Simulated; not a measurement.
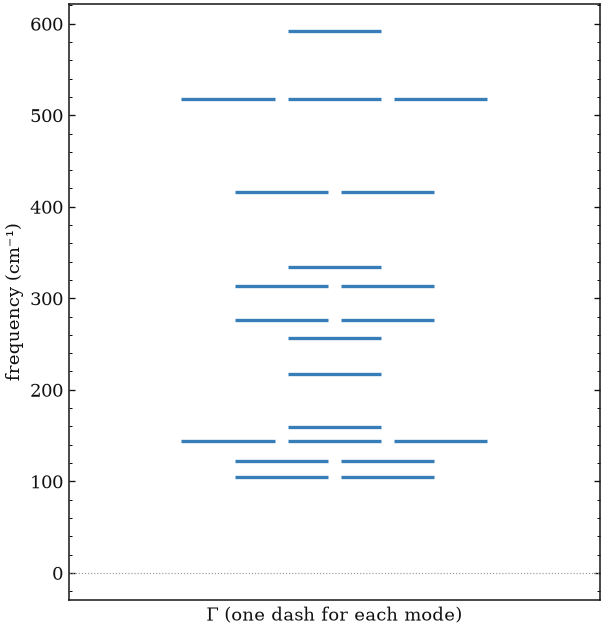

Zone-centre optical phonon frequencies (the three acoustic modes are left out) for InF₃, space group R-3c (No. 167).

No frequency is imaginary, so the structure is stable to these displacements (zone-boundary modes weren't tested here). The highest mode lies at 591.5 cm⁻¹ (without the field of polar modes). The optical modes lie at 105.2 (×2), 122.6 (×2), 144.6, 146.1 (×2), 159.8, 217.4, 256.1, 276.6 (×2), 313.2 (×2), 333.9, 416.2 (×2), 517.2, 520.8 (×2), 591.5 cm⁻¹.

How it was computed, with an electronic-structure code: harmonic phonon frequencies at the zone centre with atoms at rest in the given cell, without the long-range term of polar modes, the three translations left out, imaginary frequencies are negative; plane waves with PAW datasets, Γ-centred k mesh. Level: LDA, no spin polarisation.

- wave cutoff: 420 eV
- k mesh: 6×6×6
- occupations: fixed
- pressure: 0 GPa
- phonon method: linear response

Starting cell:
```yaml
crystal:
  lattice:
    - [2.54184, 1.46753, 4.85285]
    - [-2.54184, 1.46753, 4.85285]
    - [0.00000, -2.93506, 4.85285]
  atoms:
    - { symbol: In, position: [0.00000, 0.00000, 0.00000] }
    - { symbol: In, position: [0.50000, 0.50000, 0.50000] }
    - { symbol: F, position: [0.90410, 0.59590, 0.25000] }
    - { symbol: F, position: [0.25000, 0.90410, 0.59590] }
    - { symbol: F, position: [0.59590, 0.25000, 0.90410] }
    - { symbol: F, position: [0.09590, 0.40410, 0.75000] }
    - { symbol: F, position: [0.75000, 0.09590, 0.40410] }
    - { symbol: F, position: [0.40410, 0.75000, 0.09590] }
```

Input of the run:
```
crystal:
  lattice:
    - [2.5418391925, 1.467531542, 4.8528498112]
    - [-2.5418391925, 1.467531542, 4.8528498112]
    - [0.0, -2.9350630841, 4.8528498112]
  atoms:
    - { symbol: In, position: [0.0, 0.0, 0.0] }
    - { symbol: In, position: [0.5, 0.5, 0.5] }
    - { symbol: F, position: [0.9041020636, 0.5958979364, 0.25] }
    - { symbol: F, position: [0.25, 0.9041020636, 0.5958979364] }
    - { symbol: F, position: [0.5958979364, 0.25, 0.9041020636] }
    - { symbol: F, position: [0.0958979364, 0.4041020636, 0.75] }
    - { symbol: F, position: [0.75, 0.0958979364, 0.4041020636] }
    - { symbol: F, position: [0.4041020636, 0.75, 0.0958979364] }
basis:
  ecutwfc: 420
kpoints:
  mp_grid: { grid: [6, 6, 6] }
hamiltonian:
  xc: lda
scf:
  occupations: { method: fixed }
output:
  eigenvalues: true
phonons:
  method: dfpt
  dielectric: true
  rigid_motions: translations
  eigenvectors: true
```

Launched with:
```bash
dft run input.yaml --threads 2 --pin off --max-ram 6144MiB --backend cpu --events-out ev --progress --plain --runs-dir out
```

The LDA phonon run behind this took 5.4 min of wall time on 2 threads of virtual AMD Turin (Zen 5), with a peak memory of 2.2 GiB. The host was shared with other jobs. The program was a development build.
